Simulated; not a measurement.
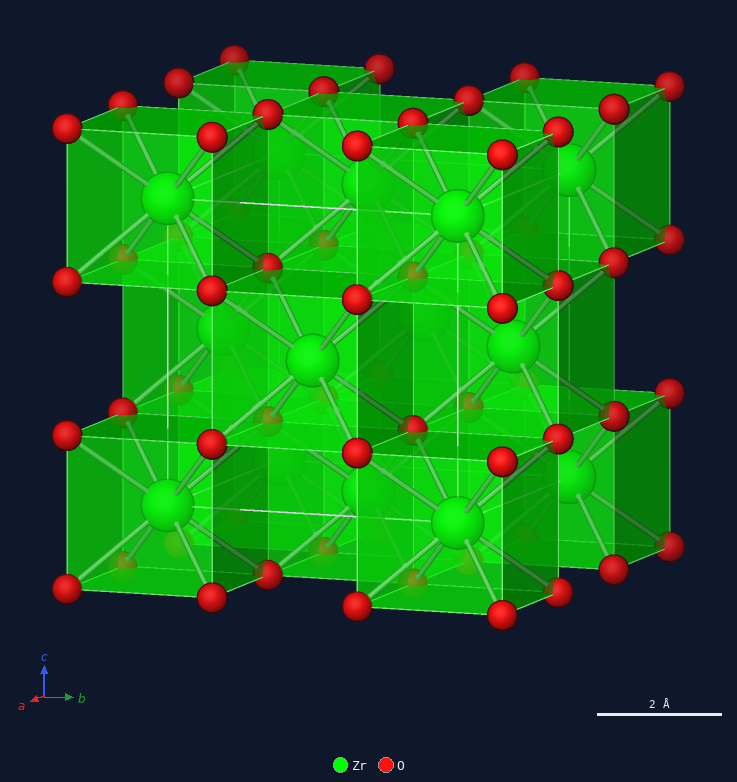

The structure as given in the input (polyhedral view of the cell 4 times as large as that of the calculation, set on its symmetry axes, seen slightly off an axis; polyhedra are completed across the faces of the cell). An atom can appear more than once, as a periodic image.

# Run report: ZrO$_{2}$, phonon calculation

ZrO$_{2}$ (Fm-3m, 3 atoms in the cell), computed with DFT, PBEsol, paw_fr, spin-orbit coupling.

The structure derives from an entry of the Crystallography Open Database. The run did not end well.

### Input
```yaml
crystal:
  lattice:
    - [0.0, 2.51939727755, 2.51939727755]
    - [2.51939727755, 0.0, 2.51939727755]
    - [2.51939727755, 2.51939727755, 0.0]
  atoms:
    - { symbol: Zr, position: [0.0, 0.0, 0.0] }
    - { symbol: O, position: [0.25, 0.25, 0.25] }
    - { symbol: O, position: [0.75, 0.75, 0.75] }
kpoints:
  mp_grid: { grid: [8, 8, 8] }
scf:
  occupations: { method: fixed }
hamiltonian:
  xc: pbesol
  pseudopotentials: { kind: paw_fr }
phonons:
  qmesh: [2, 2, 2]
  qpath:
    path:
      - [0.0, 0.0, 0.0]
      - [0.5, 0.0, 0.5]
      - [0.625, 0.25, 0.625]
      - [0.375, 0.375, 0.75]
      - [0.0, 0.0, 0.0]
      - [0.5, 0.5, 0.5]
      - [0.5, 0.25, 0.75]
      - [0.5, 0.0, 0.5]
    npoints: 6
  temperatures: { t_min: 0, t_max: 1000, t_step: 100 }
magnetization:
  noncollinear: true
  spin_orbit: true
```

Launch command:
```bash
dft run input.yaml --threads 2 --pin off --max-ram 6144MiB --backend cpu --events-out ev --progress --plain --runs-dir out
```

### Output
```
Warning: phonons: the dynamical matrix that this run interpolates holds no multipole term above the dipole-dipole one, and a site of this crystal is no centre of inversion, so its interpolated transverse optical and acoustic branches and sound speeds can stay off near Gamma, and the density of states and the thermodynamics with them. What a run solves at a wave vector of phonons.qpoints, Gamma apart, where the deck admits one, is free of this, and under fd what a larger phonons.supercell samples
Engine: dft, x86_64-unknown-linux-gnu
Pseudopotentials: kind: paw_fr
Pseudopotential: Zr, paw_fr, valence charge 12, recommended cutoff 420 eV (normal), Zr.paw#standard-fr
Pseudopotential: O, paw_fr, valence charge 6, recommended cutoff 420 eV (normal), O.paw#standard-fr
Functional definition: PBEsol
  exchange = pbesol_x
  correlation = pbesol_c
non-collinear run that drives no moment, with spin-orbit: no starting moment large enough to seed its density (crystal.atoms[].spin), no starting occupations that ask for one, no magnetisation constraint and no magnetic field, so the semilocal B_xc is pinned to zero
Crystal: 6 atoms, lattice volume = 63.966 Å³
Basis set: ecut = 420 eV, 1245 PW (Γ), FFT grids on a1, a2, −a1+a2+a3, exchange–correlation on 48×48×72 points (8 copies of the dense FFT grid, shifted against one another)
Bands: 60, of which v1, the nominal top of the filled ones, is band 48 counted from 1 (47 counted from 0)
Symmetry: 32 space group operations + 32 with time reversal
k-points: 39 of 256
Projection manifold: j_resolved (fully-relativistic pseudo-atomic orbitals)
Non-local potential: Zr, projectors of the file, l = 0: 3, l = 1: 4, l = 2: 4, l = 3: 4
Non-local potential: O, projectors of the file, l = 0: 2, l = 1: 4, l = 2: 2
PAW form: soft (Blöchl's): semilocal exchange-correlation on the pseudo side does not see the compensation charge
PAW frozen core: Zr, regenerated for the run's functional, and the local potential with it (the file was generated under x = pbe(κ = 0.804, μ = 0.2195149727645171), c = pbe(β = 0.06672455060314922))
PAW frozen core: O, regenerated for the run's functional, and the local potential with it (the file was generated under x = pbe(κ = 0.804, μ = 0.2195149727645171), c = pbe(β = 0.06672455060314922))
PAW one-centre angular grid: Zr, 590 points (default); XC on 64 Gauss nodes
PAW one-centre angular grid: O, 110 points (default); XC on 64 Gauss nodes
Initial density: handed on by an earlier stage of this run
Initial wavefunctions: those handed on with the density
Functional: x = pbesol(κ = 0.804, μ = 0.12345679012345678), c = pbesol(β = 0.046)
SCF iter   1: F=—  HF=-10512.924531 eV  |F-HF|=—  |Δ(HF+E_count)|=         —  Δρ=5.62e-8  dr2=8.66e-13  dr2_m=0.00e0 (ungated)  ethr=1.30e-12  |M|=0.00e0 ∫|m|=0.00e0 μB  |m|>n=0.0e0 m-floor=0.0e0 τ_xc=0.0e0  β_m=0.30  ⟨swp⟩=3.0  Hψ=3069  notcnv=0
preconditioner: auto → Resta (q_TF=auto, 2.601 Å⁻¹)  ε∞=4.4  [insulator: Δε(μ)=3.370 eV  Ē_g=16.752 eV  n_scr=20 (ndim 8)  ℏωp=30.8 eV  f_vac=0.018  ε∞_Penn≈4.4]
spin=Noncollinear: Resta preconditioning applied to the charge; magnetization (m_x, m_y, m_z) channels mix plain (no charge-response kernel on spin).
SCF iter   2: F=-10512.924531 eV  HF=-10512.924531 eV  |F-HF|=1.82e-12  |Δ(HF+E_count)|=  1.82e-12  Δρ=4.03e-8  dr2=4.68e-13  dr2_m=0.00e0 (ungated)  ethr=1.00e-12  |M|=0.00e0 ∫|m|=0.00e0 μB  |m|>n=0.0e0 m-floor=0.0e0 τ_xc=0.0e0  ⟨swp⟩=2.0  Hψ=2247  notcnv=0
SCF 1 converged in 2 iterations: F = -10512.924531 eV  dr2 = 4.68e-13
  greatest PAW one-centre occupation: 0.996 electrons in one spin orbital (limit 2), on the Zr atom at site 3 (counted from 0), in its partial waves of l = 0
Crystal: 3 atoms, lattice volume = 31.983 Å³
Basis set: ecut = 420 eV, 609 PW (Γ), exchange–correlation on 48×48×48 points (8 copies of the dense FFT grid, shifted against one another)
Bands: 32, of which v1, the nominal top of the filled ones, is band 24 counted from 1 (23 counted from 0)
Symmetry: 48 space group operations + 48 with time reversal
k-points: 59 of 512 (irreducible under 8 space group operations + 8 anti-unitary, time reversal used)
Projection manifold: j_resolved (fully-relativistic pseudo-atomic orbitals)
Initial density: read from a saved state, or passed on in memory by an earlier SCF of this step, an earlier step, the calling program or the single point that the run made first
Initial wavefunctions: pseudopotential atomic-orbital guess
iter 1 solved again at ethr=3.54e-8 eV; its pass at ethr=3.10e-3 eV (dr2=8.50e-6 eV) is discarded
SCF iter   1: F=—  HF=-5256.462266 eV  |F-HF|=—  |Δ(HF+E_count)|=         —  Δρ=1.78e-7  dr2=2.82e-12  dr2_m=0.00e0 (ungated)  ethr=3.54e-8  |M|=0.00e0 ∫|m|=0.00e0 μB  |m|>n=0.0e0 m-floor=0.0e0 τ_xc=0.0e0  β_m=0.30  ⟨swp⟩=3.0  Hψ=6647  notcnv=0  defer=236
eigensolver tolerance schedule: the retry pair's looser diagonalisation over-reported the residual by 3010751.00 of it (diagonalisation noise at an unbounded share of the residual, at the tolerance the schedule requests for it); recorded, not acted on — ethr = c·dr2/N_el stays at c = 1.0e-1
preconditioner: auto → none  [insulator: Δε(μ)=3.370 eV  Ē_g=17.429 eV  n_scr=14 (ndim 8)  ℏωp=30.8 eV  f_vac=0.018  ε∞_Penn≈4.1]
SCF iter   2: F=—  HF=-5256.462266 eV  |F-HF|=—  |Δ(HF+E_count)|=   2.89e-7  Δρ=6.47e-8  dr2=5.98e-13  dr2_m=0.00e0 (ungated)  ethr=1.00e-12  |M|=0.00e0 ∫|m|=0.00e0 μB  |m|>n=0.0e0 m-floor=0.0e0 τ_xc=0.0e0  β_m=0.26  ⟨swp⟩=9.7  Hψ=4641  notcnv=0
SCF iter   3: F=-5256.462266 eV  HF=-5256.462266 eV  |F-HF|=3.64e-12  |Δ(HF+E_count)|=  1.82e-12  Δρ=4.63e-8  dr2=3.46e-13  dr2_m=0.00e0 (ungated)  ethr=1.00e-12  |M|=0.00e0 ∫|m|=0.00e0 μB  |m|>n=0.0e0 m-floor=0.0e0 τ_xc=0.0e0  ⟨swp⟩=1.0  Hψ=2010  notcnv=0
SCF 2 converged in 3 iterations: F = -5256.462266 eV  dr2 = 3.46e-13
  greatest PAW one-centre occupation: 0.996 electrons in one spin orbital (limit 2), on the Zr atom at site 0 (counted from 0), in its partial waves of l = 0
DFPT response loops at Γ: preconditioner auto → none (the input reference at scf.mixing.eps_inf says where Resta's filter doesn't serve); β = 0.30; Broyden in place of MSR1
Symmetry: 2 space group operations + 2 with time reversal
k-points: 78 of 256 (time reversal used)
Projection manifold: j_resolved (fully-relativistic pseudo-atomic orbitals)
Initial wavefunctions: pseudopotential atomic-orbital guess (no wavefunctions were taken with the density)
iter 1 solved again at ethr=4.81e-8 eV; its pass at ethr=3.10e-3 eV (dr2=2.31e-5 eV) is discarded
SCF iter   1: F=—  HF=-10512.924498 eV  |F-HF|=—  |Δ(HF+E_count)|=         —  Δρ=2.18e-4  dr2=1.87e-5  dr2_m=0.00e0 (ungated)  ethr=4.81e-8  |M|=0.00e0 ∫|m|=0.00e0 μB  |m|>n=0.0e0 m-floor=0.0e0 τ_xc=0.0e0  β_m=0.30  ⟨swp⟩=3.0  Hψ=31937  notcnv=0  defer=621
preconditioner: auto → Resta (q_TF=auto, 2.601 Å⁻¹)  ε∞=4.4  [insulator: Δε(μ)=3.370 eV  Ē_g=16.767 eV  n_scr=20 (ndim 8)  ℏωp=30.8 eV  f_vac=0.018  ε∞_Penn≈4.4]
spin=Noncollinear: Resta preconditioning applied to the charge; magnetization (m_x, m_y, m_z) channels mix plain (no charge-response kernel on spin).
SCF iter   2: F=—  HF=-10512.924495 eV  |F-HF|=—  |Δ(HF+E_count)|=   3.40e-6  Δρ=1.45e-4  dr2=8.06e-6  dr2_m=0.00e0 (ungated)  ethr=3.89e-8  |M|=0.00e0 ∫|m|=0.00e0 μB  |m|>n=0.0e0 m-floor=0.0e0 τ_xc=0.0e0  β_m=0.55  ⟨swp⟩=1.0  Hψ=4368  notcnv=0  defer=401
SCF iter   3: F=—  HF=-10512.924493 eV  |F-HF|=—  |Δ(HF+E_count)|=   1.69e-6  Δρ=4.20e-5  dr2=7.18e-7  dr2_m=0.00e0 (ungated)  ethr=1.68e-8  |M|=0.00e0 ∫|m|=0.00e0 μB  |m|>n=0.0e0 m-floor=0.0e0 τ_xc=0.0e0  β_m=0.53  ⟨swp⟩=2.2  Hψ=7417  notcnv=0  defer=314
SCF iter   4: F=—  HF=-10512.924493 eV  |F-HF|=—  |Δ(HF+E_count)|=   6.21e-7  Δρ=9.37e-6  dr2=4.70e-8  dr2_m=0.00e0 (ungated)  ethr=1.50e-9  |M|=0.00e0 ∫|m|=0.00e0 μB  |m|>n=0.0e0 m-floor=0.0e0 τ_xc=0.0e0  β_m=0.75  ⟨swp⟩=2.0  Hψ=6397  notcnv=0  defer=312
SCF iter   5: F=—  HF=-10512.924493 eV  |F-HF|=—  |Δ(HF+E_count)|=   3.12e-9  Δρ=1.91e-6  dr2=2.87e-9  dr2_m=0.00e0 (ungated)  ethr=9.79e-11  |M|=0.00e0 ∫|m|=0.00e0 μB  |m|>n=0.0e0 m-floor=0.0e0 τ_xc=0.0e0  β_m=0.88  ⟨swp⟩=2.9  Hψ=8759  notcnv=0  defer=312
SCF iter   6: F=—  HF=-10512.924493 eV  |F-HF|=—  |Δ(HF+E_count)|=  4.17e-10  Δρ=4.22e-7  dr2=9.74e-11  dr2_m=0.00e0 (ungated)  ethr=5.97e-12  |M|=0.00e0 ∫|m|=0.00e0 μB  |m|>n=0.0e0 m-floor=0.0e0 τ_xc=0.0e0  β_m=0.94  ⟨swp⟩=2.0  Hψ=6236  notcnv=0  defer=312
SCF iter   7: F=—  HF=-10512.924493 eV  |F-HF|=—  |Δ(HF+E_count)|=  5.28e-11  Δρ=3.60e-7  dr2=6.38e-11  dr2_m=0.00e0 (ungated)  ethr=1.00e-12  |M|=0.00e0 ∫|m|=0.00e0 μB  |m|>n=0.0e0 m-floor=0.0e0 τ_xc=0.0e0  β_m=0.74  ⟨swp⟩=4.0  Hψ=14648  notcnv=0
SCF iter   8: F=-10512.924493 eV  HF=-10512.924493 eV  |F-HF|=1.82e-12  |Δ(HF+E_count)|=  1.46e-11  Δρ=5.82e-8  dr2=1.13e-12  dr2_m=0.00e0 (ungated)  ethr=1.00e-12  |M|=0.00e0 ∫|m|=0.00e0 μB  |m|>n=0.0e0 m-floor=0.0e0 τ_xc=0.0e0  ⟨swp⟩=3.8  Hψ=11574  notcnv=0
SCF 3 converged in 8 iterations: F = -10512.924493 eV  dr2 = 1.13e-12
Symmetry: 1 space group operations + 1 with time reversal
k-points: 132 of 256 (time reversal used)
Projection manifold: j_resolved (fully-relativistic pseudo-atomic orbitals)
iter 1 solved again at ethr=2.48e-8 eV; its pass at ethr=3.10e-3 eV (dr2=1.19e-5 eV) is discarded
SCF iter   1: F=—  HF=-10512.924496 eV  |F-HF|=—  |Δ(HF+E_count)|=         —  Δρ=1.31e-4  dr2=7.96e-6  dr2_m=0.00e0 (ungated)  ethr=2.48e-8  |M|=0.00e0 ∫|m|=0.00e0 μB  |m|>n=0.0e0 m-floor=0.0e0 τ_xc=0.0e0  β_m=0.30  ⟨swp⟩=3.1  Hψ=54128  notcnv=0  defer=1052
preconditioner: auto → Resta (q_TF=auto, 2.601 Å⁻¹)  ε∞=4.4  [insulator: Δε(μ)=3.369 eV  Ē_g=16.768 eV  n_scr=20 (ndim 8)  ℏωp=30.8 eV  f_vac=0.018  ε∞_Penn≈4.4]
spin=Noncollinear: Resta preconditioning applied to the charge; magnetization (m_x, m_y, m_z) channels mix plain (no charge-response kernel on spin).
SCF iter   2: F=—  HF=-10512.924495 eV  |F-HF|=—  |Δ(HF+E_count)|=   1.34e-6  Δρ=9.81e-5  dr2=4.38e-6  dr2_m=0.00e0 (ungated)  ethr=1.66e-8  |M|=0.00e0 ∫|m|=0.00e0 μB  |m|>n=0.0e0 m-floor=0.0e0 τ_xc=0.0e0  β_m=0.65  ⟨swp⟩=1.0  Hψ=7392  notcnv=0  defer=657
SCF iter   3: F=—  HF=-10512.924494 eV  |F-HF|=—  |Δ(HF+E_count)|=   8.22e-7  Δρ=8.14e-6  dr2=2.98e-8  dr2_m=0.00e0 (ungated)  ethr=9.12e-9  |M|=0.00e0 ∫|m|=0.00e0 μB  |m|>n=0.0e0 m-floor=0.0e0 τ_xc=0.0e0  β_m=0.72  ⟨swp⟩=2.0  Hψ=10455  notcnv=0  defer=532
SCF iter   4: F=—  HF=-10512.924494 eV  |F-HF|=—  |Δ(HF+E_count)|=   7.45e-9  Δρ=3.40e-6  dr2=5.36e-9  dr2_m=0.00e0 (ungated)  ethr=6.22e-11  |M|=0.00e0 ∫|m|=0.00e0 μB  |m|>n=0.0e0 m-floor=0.0e0 τ_xc=0.0e0  β_m=0.76  ⟨swp⟩=2.0  Hψ=11869  notcnv=0  defer=532
SCF iter   5: F=—  HF=-10512.924494 eV  |F-HF|=—  |Δ(HF+E_count)|=   1.07e-9  Δρ=1.72e-6  dr2=1.48e-9  dr2_m=0.00e0 (ungated)  ethr=1.12e-11  |M|=0.00e0 ∫|m|=0.00e0 μB  |m|>n=0.0e0 m-floor=0.0e0 τ_xc=0.0e0  β_m=0.72  ⟨swp⟩=2.0  Hψ=11616  notcnv=0  defer=532
SCF iter   6: F=-10512.924494 eV  HF=-10512.924494 eV  |F-HF|=4.00e-11  |Δ(HF+E_count)|=  8.37e-11  Δρ=3.01e-7  dr2=5.19e-11  dr2_m=0.00e0 (ungated)  ethr=1.00e-12  |M|=0.00e0 ∫|m|=0.00e0 μB  |m|>n=0.0e0 m-floor=0.0e0 τ_xc=0.0e0  ⟨swp⟩=3.0  Hψ=29675  notcnv=0
SCF 4 converged in 6 iterations: F = -10512.924494 eV  dr2 = 5.19e-11
Basis set: ecut = 420 eV, 1237 PW (Γ), FFT grids on a1, a2, −a2+a3, exchange–correlation on 48×48×90 points (8 copies of the dense FFT grid, shifted against one another)
Symmetry: 24 space group operations + 24 with time reversal
k-points: 35 of 256
Projection manifold: j_resolved (fully-relativistic pseudo-atomic orbitals)
SCF iter   1: F=—  HF=-10512.924531 eV  |F-HF|=—  |Δ(HF+E_count)|=         —  Δρ=9.75e-8  dr2=4.88e-12  dr2_m=0.00e0 (ungated)  ethr=1.30e-12  |M|=0.00e0 ∫|m|=0.00e0 μB  |m|>n=0.0e0 m-floor=0.0e0 τ_xc=0.0e0  β_m=0.30  ⟨swp⟩=3.0  Hψ=2652  notcnv=0
preconditioner: auto → Resta (q_TF=auto, 2.601 Å⁻¹)  ε∞=4.4  [insulator: Δε(μ)=3.370 eV  Ē_g=16.760 eV  n_scr=22 (ndim 8)  ℏωp=30.8 eV  f_vac=0.019  ε∞_Penn≈4.4]
spin=Noncollinear: Resta preconditioning applied to the charge; magnetization (m_x, m_y, m_z) channels mix plain (no charge-response kernel on spin).
SCF iter   2: F=-10512.924531 eV  HF=-10512.924531 eV  |F-HF|=3.64e-12  |Δ(HF+E_count)|=  3.64e-12  Δρ=6.70e-8  dr2=2.48e-12  dr2_m=0.00e0 (ungated)  ethr=1.00e-12  |M|=0.00e0 ∫|m|=0.00e0 μB  |m|>n=0.0e0 m-floor=0.0e0 τ_xc=0.0e0  ⟨swp⟩=2.0  Hψ=2030  notcnv=0
SCF 5 converged in 2 iterations: F = -10512.924531 eV  dr2 = 2.48e-12
Projection manifold: j_resolved (fully-relativistic pseudo-atomic orbitals)
iter 1 solved again at ethr=5.26e-8 eV; its pass at ethr=3.10e-3 eV (dr2=2.53e-5 eV) is discarded
SCF iter   1: F=—  HF=-10512.924505 eV  |F-HF|=—  |Δ(HF+E_count)|=         —  Δρ=2.23e-4  dr2=2.11e-5  dr2_m=0.00e0 (ungated)  ethr=5.26e-8  |M|=0.00e0 ∫|m|=0.00e0 μB  |m|>n=0.0e0 m-floor=0.0e0 τ_xc=0.0e0  β_m=0.30  ⟨swp⟩=3.0  Hψ=32006  notcnv=0  defer=622
preconditioner: auto → Resta (q_TF=auto, 2.601 Å⁻¹)  ε∞=4.4  [insulator: Δε(μ)=3.370 eV  Ē_g=16.775 eV  n_scr=22 (ndim 8)  ℏωp=30.8 eV  f_vac=0.019  ε∞_Penn≈4.4]
spin=Noncollinear: Resta preconditioning applied to the charge; magnetization (m_x, m_y, m_z) channels mix plain (no charge-response kernel on spin).
SCF iter   2: F=—  HF=-10512.924501 eV  |F-HF|=—  |Δ(HF+E_count)|=   3.43e-6  Δρ=1.43e-4  dr2=7.45e-6  dr2_m=0.00e0 (ungated)  ethr=4.40e-8  |M|=0.00e0 ∫|m|=0.00e0 μB  |m|>n=0.0e0 m-floor=0.0e0 τ_xc=0.0e0  β_m=0.50  ⟨swp⟩=1.2  Hψ=4670  notcnv=0  defer=382
SCF iter   3: F=—  HF=-10512.924499 eV  |F-HF|=—  |Δ(HF+E_count)|=   2.28e-6  Δρ=4.56e-5  dr2=7.74e-7  dr2_m=0.00e0 (ungated)  ethr=1.55e-8  |M|=0.00e0 ∫|m|=0.00e0 μB  |m|>n=0.0e0 m-floor=0.0e0 τ_xc=0.0e0  β_m=0.52  ⟨swp⟩=2.9  Hψ=8187  notcnv=0  defer=312
SCF iter   4: F=—  HF=-10512.924499 eV  |F-HF|=—  |Δ(HF+E_count)|=   7.45e-8  Δρ=8.99e-6  dr2=2.50e-8  dr2_m=0.00e0 (ungated)  ethr=1.61e-9  |M|=0.00e0 ∫|m|=0.00e0 μB  |m|>n=0.0e0 m-floor=0.0e0 τ_xc=0.0e0  β_m=0.72  ⟨swp⟩=2.1  Hψ=6400  notcnv=0  defer=312
SCF iter   5: F=—  HF=-10512.924499 eV  |F-HF|=—  |Δ(HF+E_count)|=   4.69e-9  Δρ=1.32e-6  dr2=9.99e-10  dr2_m=0.00e0 (ungated)  ethr=5.22e-11  |M|=0.00e0 ∫|m|=0.00e0 μB  |m|>n=0.0e0 m-floor=0.0e0 τ_xc=0.0e0  β_m=0.86  ⟨swp⟩=2.7  Hψ=8407  notcnv=0  defer=312
SCF iter   6: F=—  HF=-10512.924499 eV  |F-HF|=—  |Δ(HF+E_count)|=  5.84e-10  Δρ=5.50e-7  dr2=1.79e-10  dr2_m=0.00e0 (ungated)  ethr=2.08e-12  |M|=0.00e0 ∫|m|=0.00e0 μB  |m|>n=0.0e0 m-floor=0.0e0 τ_xc=0.0e0  β_m=0.85  ⟨swp⟩=2.0  Hψ=6248  notcnv=0  defer=312
SCF iter   7: F=—  HF=-10512.924499 eV  |F-HF|=—  |Δ(HF+E_count)|=  3.09e-11  Δρ=3.53e-7  dr2=6.58e-11  dr2_m=0.00e0 (ungated)  ethr=1.00e-12  |M|=0.00e0 ∫|m|=0.00e0 μB  |m|>n=0.0e0 m-floor=0.0e0 τ_xc=0.0e0  β_m=0.74  ⟨swp⟩=4.0  Hψ=14602  notcnv=0
SCF iter   8: F=-10512.924499 eV  HF=-10512.924499 eV  |F-HF|=0.00e0  |Δ(HF+E_count)|=  1.82e-12  Δρ=1.00e-7  dr2=6.21e-12  dr2_m=0.00e0 (ungated)  ethr=1.00e-12  |M|=0.00e0 ∫|m|=0.00e0 μB  |m|>n=0.0e0 m-floor=0.0e0 τ_xc=0.0e0  ⟨swp⟩=3.1  Hψ=11250  notcnv=0
SCF 6 converged in 8 iterations: F = -10512.924499 eV  dr2 = 6.21e-12
Projection manifold: j_resolved (fully-relativistic pseudo-atomic orbitals)
iter 1 solved again at ethr=2.89e-8 eV; its pass at ethr=3.10e-3 eV (dr2=1.39e-5 eV) is discarded
SCF iter   1: F=—  HF=-10512.924494 eV  |F-HF|=—  |Δ(HF+E_count)|=         —  Δρ=1.32e-4  dr2=1.00e-5  dr2_m=0.00e0 (ungated)  ethr=2.89e-8  |M|=0.00e0 ∫|m|=0.00e0 μB  |m|>n=0.0e0 m-floor=0.0e0 τ_xc=0.0e0  β_m=0.30  ⟨swp⟩=3.0  Hψ=32029  notcnv=0  defer=622
spin=Noncollinear: Resta preconditioning applied to the charge; magnetization (m_x, m_y, m_z) channels mix plain (no charge-response kernel on spin).
```

### What the run reported

```csv
quantity,value
outcome,stopped at the time limit
space group (tolerance 0.01 Å),Fm-3m (225)
hardware,"2 threads of Intel Xeon (Sapphire Rapids), 16 GiB of memory available, shared host"
wall time,2 min (CPU time 4 min)
peak memory,1.1 GiB
```

### What went wrong

Settings chosen away from the usual ones: hamiltonian.pseudopotentials = {"kind": "paw_fr"}, magnetization = {"noncollinear": true, "spin_orbit": true}. The run was cut off by its time limit, so the output is incomplete.
